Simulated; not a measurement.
**CoSn2: band-structure calculation**

The run: band-structure calculation of CoSn2 (6 atoms in the cell). Method and program: DFT PBEsol, scalar-relativistic, plane waves, PAW, no spin polarisation.

The structure derives from an entry of the Crystallography Open Database. Figures and captions count atoms from 1; the log counts them from 0 in places.

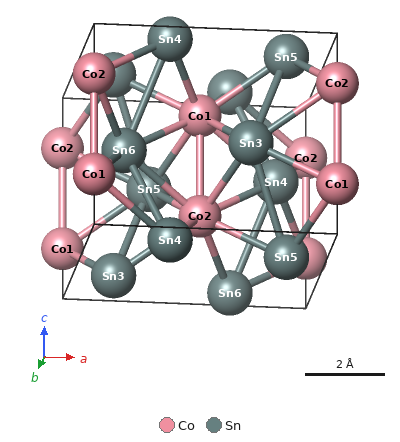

Figure 1. The input geometry (ball-and-stick view of the cell 2 times as large as that of the calculation, set on its symmetry axes, seen at an oblique angle; atoms are numbered from 1 in the order of the input).

**Results in brief**

```tsv
quantity	value
outcome	converged
space group (tolerance 0.01 Å)	I4/mcm (140)
electrons treated	90
free energy	−33985.8419 eV
Fermi energy	15.402 eV
gap on the k-point mesh	none (metallic)
pressure	0.00 GPa
largest force (length of the vector)	under 0.001 eV/Å
hardware	1 thread of Intel Xeon (Granite Rapids), 176 GiB of memory available, shared host
wall time	84 s
peak memory	0.83 GiB
```

**Notes**

The run has no spin polarisation, so a magnetic state may lie lower.

**Input file**
```yaml
crystal:
  lattice:
    - [-3.1397850723, 3.1397850723, 2.6987583004]
    - [3.1397850723, -3.1397850723, 2.6987583004]
    - [3.1397850723, 3.1397850723, -2.6987583004]
  atoms:
    - { symbol: Co, position: [0.25, 0.25, 0.0] }
    - { symbol: Co, position: [0.75, 0.75, 0.0] }
    - { symbol: Sn, position: [0.6663276326, 0.1663276326, 0.8326552652] }
    - { symbol: Sn, position: [0.1663276326, 0.3336723674, 0.5] }
    - { symbol: Sn, position: [0.3336723674, 0.8336723674, 0.1673447348] }
    - { symbol: Sn, position: [0.8336723674, 0.6663276326, 0.5] }
basis:
  ecutwfc: 420
kpoints:
  mp_grid: { grid: [8, 8, 8] }
  band_path:
    path:
      - [[0.0, 0.0, 0.0], [0.0, 0.0, 0.5], [-0.5, 0.5, 0.5], [0.0, 0.0, 0.0], [0.43470053, 0.43470053, -0.43470053]]
      - [[-0.43470053, 0.56529947, 0.43470053], [-0.5, 0.5, 0.5]]
      - [[0.0, 0.0, 0.5], [0.25, 0.25, 0.25], [0.0, 0.5, 0.0], [0.0, 0.0, 0.0]]
    npoints: 14
hamiltonian:
  xc: pbesol
scf:
  occupations: { method: gaussian, width: 0.1 }
  n_extra_bands: 15
output:
  forces: true
  stress: true
  eigenvalues: true
  populations: true
  dos: { projected: true, de: 0.02, nscf_kmesh: { grid: [12, 12, 12] } }
  bader: true
  write_density: true
  write_potential: true
  elf: true
  volumetric_format: npy
```

Command:
```bash
dft run input.yaml --threads 1 --pin off --max-ram 2560MiB --backend cpu --events-out ev --progress --plain --runs-dir out
```

**Log**
```
scf.n_extra_bands = 15 over 45 filled bands (N_el = 90.0): the run solves 60 bands
Engine: dft, x86_64-unknown-linux-gnu
Pseudopotentials: kind: paw
Pseudopotential: Co, paw, valence charge 17, recommended cutoff 420 eV (normal), Co.paw
Pseudopotential: Sn, paw, valence charge 14, recommended cutoff 420 eV (normal), Sn.paw
Functional definition: PBEsol
  exchange = pbesol_x
  correlation = pbesol_c
Crystal: 6 atoms, lattice volume = 106.420 Å³
Basis set: ecut = 420 eV, 2073 PW (Γ), exchange–correlation on 72×72×72 points (8 copies of the dense FFT grid, shifted against one another)
Bands: 60, of which v1, the nominal top of the filled ones, is band 45 counted from 1 (44 counted from 0)
Symmetry: 16 space group operations
Space group: I4/mcm (ITA 140), of the structure as read, at distance tolerance 4.7e-5 Å
k-points: 59 of 512
Non-local potential: Co, projectors of the file, l = 0: 3, l = 1: 2, l = 2: 3, l = 3: 1
Non-local potential: Sn, projectors of the file, l = 0: 2, l = 1: 2, l = 2: 2, l = 3: 2
PAW form: soft (Blöchl's): semilocal exchange-correlation on the pseudo side does not see the compensation charge
PAW frozen core: Co, regenerated for the run's functional, and the local potential with it (the file was generated under x = pbe(κ = 0.804, μ = 0.2195149727645171), c = pbe(β = 0.06672455060314922))
PAW frozen core: Sn, regenerated for the run's functional, and the local potential with it (the file was generated under x = pbe(κ = 0.804, μ = 0.2195149727645171), c = pbe(β = 0.06672455060314922))
PAW one-centre angular grid: Co, 590 points (default); XC on 64 Gauss nodes
PAW one-centre angular grid: Sn, 590 points (default); XC on 64 Gauss nodes
Initial density: superposition of atomic densities (neutral atoms: chi_scale 0, normalization atom), corrected by the library's trained network
Initial wavefunctions: pseudopotential atomic-orbital guess
Functional: x = pbesol(κ = 0.804, μ = 0.12345679012345678), c = pbesol(β = 0.046)
SCF iter   1: F=—  HF=-33985.849887 eV  |F-HF|=—  |Δ(HF+E_count)|=         —  Δρ=9.68e-3  dr2=4.99e-2  ethr=1.77e-3  ⟨swp⟩=5.9  Hψ=14042  notcnv=0  defer=194
preconditioner: auto → Kerker (q_TF=auto, 2.653 Å⁻¹)  [metal: Δε(μ)=0.016 eV  Ē_g=18.353 eV  σ=0.100 eV  W_gap=0.09  n_scr=34 (ndim 8)  ℏωp=31.0 eV  f_vac=0.000  D(μ)=3.02/eV (n_scr^D=16)]
SCF iter   2: F=—  HF=-33985.842489 eV  |F-HF|=—  |Δ(HF+E_count)|=   7.40e-3  Δρ=3.37e-3  dr2=5.81e-3  ethr=5.54e-5  ⟨swp⟩=2.6  Hψ=5308  notcnv=0  defer=223
SCF iter   3: F=—  HF=-33985.841922 eV  |F-HF|=—  |Δ(HF+E_count)|=   5.67e-4  Δρ=6.03e-4  dr2=2.24e-4  ethr=6.46e-6  ⟨swp⟩=2.9  Hψ=5779  notcnv=0  defer=223
SCF iter   4: F=—  HF=-33985.841886 eV  |F-HF|=—  |Δ(HF+E_count)|=   3.55e-5  Δρ=1.09e-4  dr2=2.09e-5  ethr=2.49e-7  ⟨swp⟩=2.4  Hψ=3900  notcnv=0  defer=223
SCF iter   5: F=—  HF=-33985.841891 eV  |F-HF|=—  |Δ(HF+E_count)|=   4.47e-6  Δρ=9.05e-5  dr2=1.05e-5  ethr=2.33e-8  ⟨swp⟩=2.0  Hψ=3974  notcnv=0  defer=223
SCF iter   6: F=—  HF=-33985.841890 eV  |F-HF|=—  |Δ(HF+E_count)|=   7.93e-7  Δρ=3.42e-5  dr2=5.97e-7  ethr=1.17e-8  ⟨swp⟩=1.8  Hψ=3316  notcnv=0  defer=223
SCF iter   7: F=-33985.841890 eV  HF=-33985.841890 eV  |F-HF|=1.62e-8  |Δ(HF+E_count)|=   1.06e-7  Δρ=6.47e-6  dr2=2.83e-8  ethr=1.11e-10  ⟨swp⟩=15.8  Hψ=25155  notcnv=0
SCF 1 converged in 7 iterations: F = -33985.841890 eV  dr2 = 2.83e-8
  greatest PAW one-centre occupation: 1.001 electrons in one spin orbital (limit 2), on the Co atom at site 1 (counted from 0), in its partial waves of l = 1
```

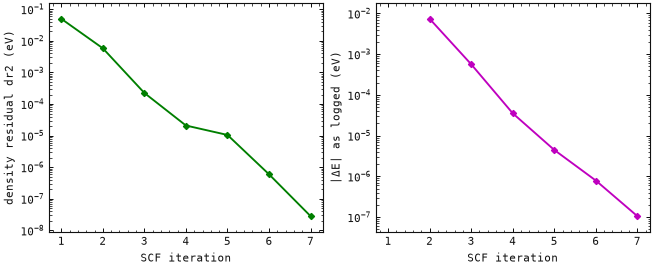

Figure 2. Convergence of the self-consistent field: density residual dr2 and size of the energy change against the SCF iteration. The residual falls at every step.

```
NSCF: frozen V_eff on 115 k-points
NSCF: frozen V_eff on 163 k-points
SCF converged after 7 iterations
Free energy (F): -33985.841890 eV
Harris-Foulkes:  -33985.841890 eV  (|F-HF|=1.62e-8)
Internal energy: -33985.826080 eV  (E = F + TS)
E sigma→0 (E₀):  -33985.833985 eV
Entropy (-TS):   -0.015810 eV (-2.635 meV/atom)
Fermi energy:    15.402300 eV
--- Per-component energies (eV) ---
  E_band       = -656.735297
  E_kinetic    = 1668.794071
  E_local      = -9756.557446  (includes V_loc(G=0)·N_el)
  E_nonlocal   = 803.164033
  E_hartree    = 4923.921916
  E_xc         = -1834.904288
  E_vxc        = -800.661118  (∫ρ·V_xc dr)
  E_paw        = -19241.243566  (= ΣΔE_a)
  E_vpaw       = -2419.325573  (= ΣTr[D̂ρ^β])
  E_aug_tail   = 0.000090  (compensation charges beyond the density's cutoff)
  E_ewald      = -10550.517088
  E_core_change = 1.516198  (= ΣΔE_core)
  E_smearing   = -0.015810  (= −TS)
  E_closure    = 0.000000  (closes the sum)
  Σ components = -33985.841890   (vs F -33985.841890, Δ=0.00e0)
--- Forces (eV/Å), atoms counted from 1 ---
  atom   1  Co    -0.00000000     0.00000000     0.00000000
  atom   2  Co    -0.00000000     0.00000000     0.00000000
  atom   3  Sn    -0.00006445    -0.00006445     0.00000000
  atom   4  Sn     0.00006445    -0.00006445     0.00000000
  atom   5  Sn     0.00006445     0.00006445     0.00000000
  atom   6  Sn    -0.00006445     0.00006445     0.00000000
  max |Σ_I F_I| component: 4.34e-17 eV/Å
--- Stress (GPa, compression-positive) ---
        0.001484       0.000000       0.000000
        0.000000       0.001484      -0.000000
        0.000000      -0.000000      -0.001073
  P = ⅓ Tr σ = 0.0006 GPa (0.006 kbar)
--- Band table (eV; the first three rows and the last of 59) ---
  k-point 0: bands = ["-78.7752", "-78.7686", "-42.2775", "-42.2352", "-42.2352", "-42.2279", "-42.2279", "-42.2012", "-6.1277", "-6.1020", "-6.0748", "-6.0735", "-6.0735", "-6.0711", "-6.0433", "-6.0397", "-6.0397", "-5.9893", "-5.9701", "-5.9145", "-5.9145", "-5.9087", "-5.8932", "-5.8932", "-5.8852", "-5.8313", "-5.8313", "-5.8272", "3.0579", "9.0605", "10.1341", "10.1341", "11.7365", "11.7365", "12.0919", "12.4156", "12.8348", "12.8348", "12.9184", "13.0797", "13.4429", "14.0595", "14.2550", "14.3244", "14.8143", "14.8143", "15.8350", "15.9128", "15.9128", "16.0740", "18.1180", "20.3646", "20.3646", "20.8677", "21.2476", "23.2739", "27.1115", "27.1115", "27.9798", "28.1110"]
  k-point 1: bands = ["-78.7752", "-78.7686", "-42.2775", "-42.2352", "-42.2352", "-42.2279", "-42.2279", "-42.2012", "-6.1372", "-6.1025", "-6.0958", "-6.0926", "-6.0686", "-6.0630", "-6.0401", "-6.0189", "-6.0182", "-5.9848", "-5.9711", "-5.9337", "-5.9197", "-5.8942", "-5.8941", "-5.8930", "-5.8780", "-5.8481", "-5.8335", "-5.8142", "3.1843", "8.6163", "9.7795", "10.1282", "11.3982", "11.7998", "12.2835", "12.4640", "12.5326", "12.9657", "12.9812", "13.4046", "13.4413", "14.2684", "14.3328", "14.7502", "14.7963", "14.8456", "15.8803", "16.1397", "16.2315", "16.3724", "18.2565", "19.0988", "19.2936", "22.2043", "22.5111", "23.2935", "25.7850", "26.3977", "26.8055", "27.1774"]
  k-point 2: bands = ["-78.7752", "-78.7686", "-42.2775", "-42.2353", "-42.2351", "-42.2280", "-42.2279", "-42.2012", "-6.1604", "-6.1192", "-6.1053", "-6.0784", "-6.0653", "-6.0615", "-6.0411", "-6.0197", "-5.9936", "-5.9659", "-5.9598", "-5.9526", "-5.9305", "-5.8966", "-5.8928", "-5.8818", "-5.8651", "-5.8629", "-5.8340", "-5.8093", "3.5621", "7.4816", "9.3432", "10.1072", "11.4898", "11.7785", "11.9258", "11.9794", "12.8035", "13.2127", "13.3806", "13.4417", "13.7464", "14.2694", "14.3645", "14.7548", "14.8114", "15.5207", "16.1545", "16.8532", "17.1220", "17.2210", "18.0883", "18.6348", "18.7619", "22.5114", "22.9457", "22.9720", "25.4095", "25.5225", "25.5735", "25.6947"]
  k-point 58: bands = ["-78.7751", "-78.7686", "-42.2777", "-42.2354", "-42.2354", "-42.2280", "-42.2280", "-42.2012", "-6.1650", "-6.1548", "-6.1452", "-6.0954", "-6.0338", "-6.0338", "-6.0217", "-6.0217", "-5.9850", "-5.9850", "-5.9788", "-5.9398", "-5.9147", "-5.8661", "-5.8638", "-5.8589", "-5.8589", "-5.8535", "-5.8535", "-5.8497", "6.6514", "6.6514", "6.9345", "8.0094", "8.8320", "9.3050", "12.4500", "12.4500", "13.1282", "13.4551", "13.7541", "14.2835", "14.5250", "14.7074", "14.7074", "15.6597", "15.6800", "17.0418", "18.0988", "18.1029", "18.1029", "18.3842", "18.3842", "20.8516", "21.6467", "21.6467", "22.4517", "23.8023", "24.7221", "24.7221", "24.8332", "24.8332"]
--- Löwdin populations: 6 sites ---
  site symbol       q [e]
     0     Co     16.6704
     1     Co     16.6704
     2     Sn     14.0514
     3     Sn     14.0514
     4     Sn     14.0514
     5     Sn     14.0514
  spilling = 0.005040 (of n_electrons = 90.000000)
--- Bader charges: 6 sites ---
  site symbol  charge [e]  shift [e]
     0     Co     -0.4148     0.0015
     1     Co     -0.4148     0.0015
     2     Sn      0.2074     0.0008
     3     Sn      0.2074     0.0008
     4     Sn      0.2074     0.0008
     5     Sn      0.2074     0.0008
  estimated error of the sums over rays = 3.7e-4 e
```

**File bader_charges.tsv**
```
# site	symbol	x_ang	y_ang	z_ang	partial_charge_e	electrons	volume_ang3	relative_density_drop	shared_charge_e	partial_wave_shift_e
# quadrature_error_electrons = 3.7e-4
0	Co	0.0000	0.0000	1.3494	-0.41479	27.41479	13.58	-	-0.41479	0.00154
1	Co	0.0000	0.0000	4.0481	-0.41479	27.41479	13.58	-	-0.41479	0.00154
2	Sn	1.0445	4.1843	0.0000	0.20738	49.79262	19.81	-	0.20738	0.00077
3	Sn	2.0953	1.0445	0.0000	0.20741	49.79259	19.81	-	0.20741	0.00077
4	Sn	2.0953	-1.0445	2.6988	0.20737	49.79263	19.81	-	0.20737	0.00077
5	Sn	1.0445	2.0953	2.6988	0.20741	49.79259	19.81	-	0.20741	0.00077
```

**File populations.tsv**
```
# site	symbol	l	j	q
# orbitals = lowdin
# n_electrons = 90.000000
# spilling = 0.005040
0	Co	0_3S	-	1.979232
0	Co	0_4S	-	0.548892
0	Co	1_3P	-	5.995251
0	Co	2_3D	-	8.147011
1	Co	0_3S	-	1.979232
1	Co	0_4S	-	0.548892
1	Co	1_3P	-	5.995251
1	Co	2_3D	-	8.147011
2	Sn	0_5S	-	1.491323
2	Sn	1_5P	-	2.568452
2	Sn	2_4D	-	9.991628
3	Sn	0_5S	-	1.491323
3	Sn	1_5P	-	2.568452
3	Sn	2_4D	-	9.991628
4	Sn	0_5S	-	1.491323
4	Sn	1_5P	-	2.568452
4	Sn	2_4D	-	9.991628
5	Sn	0_5S	-	1.491323
5	Sn	1_5P	-	2.568452
5	Sn	2_4D	-	9.991628
```

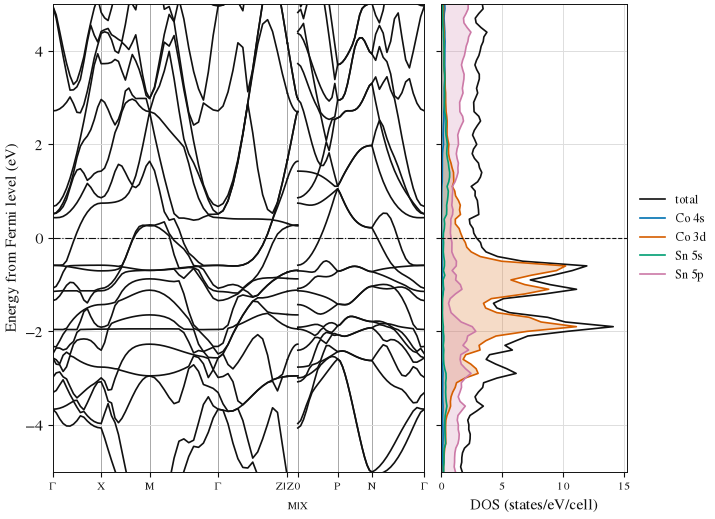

Figure 3. Band structure along Γ–X–M–Γ–Z|Z0–M|X–P–N–Γ and density of states (projected on Löwdin-orthogonalised atomic shells), with energies from the Fermi level. Bands cross the Fermi level: a metal at this level of theory.

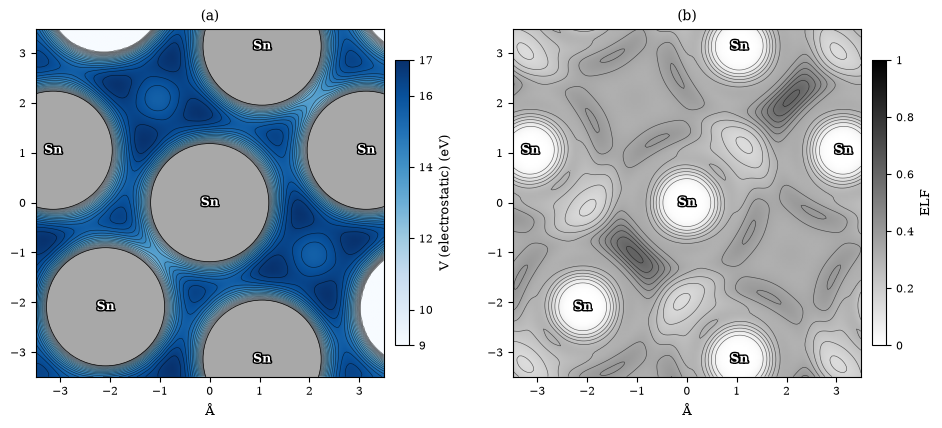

Figure 4. (a) electrostatic potential energy of an electron; (b) electron localisation function on the (001) plane of the conventional cell. Grey discs, where drawn, cover atomic cores. The section cuts through Sn sites. Sn–Sn (2.95 Å): the ELF peaks at about 0.60 between the atoms. Outside the cores the potential energy rises away from the atoms and is highest about 1.6 Å from the nearest atoms; outside the discs it spans about 8 eV, and its zero is arbitrary. The plotted fields are those of the smooth pseudo-waves, so they aren't physical inside the PAW spheres.

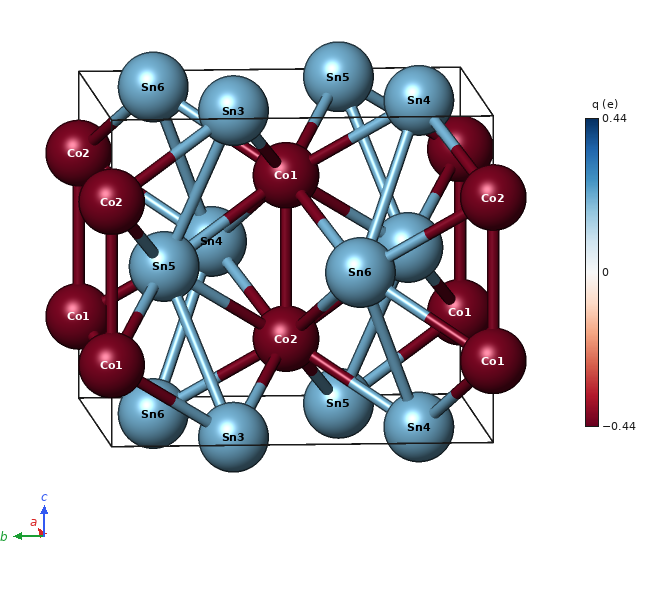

Figure 5. Bader charges, as the colour of each atom (ball-and-stick view of the cell 2 times as large as that of the calculation, set on its symmetry axes, seen at an oblique angle; atoms are numbered from 1 in the order of the input). By element: Co −0.41 and Sn +0.21 e.
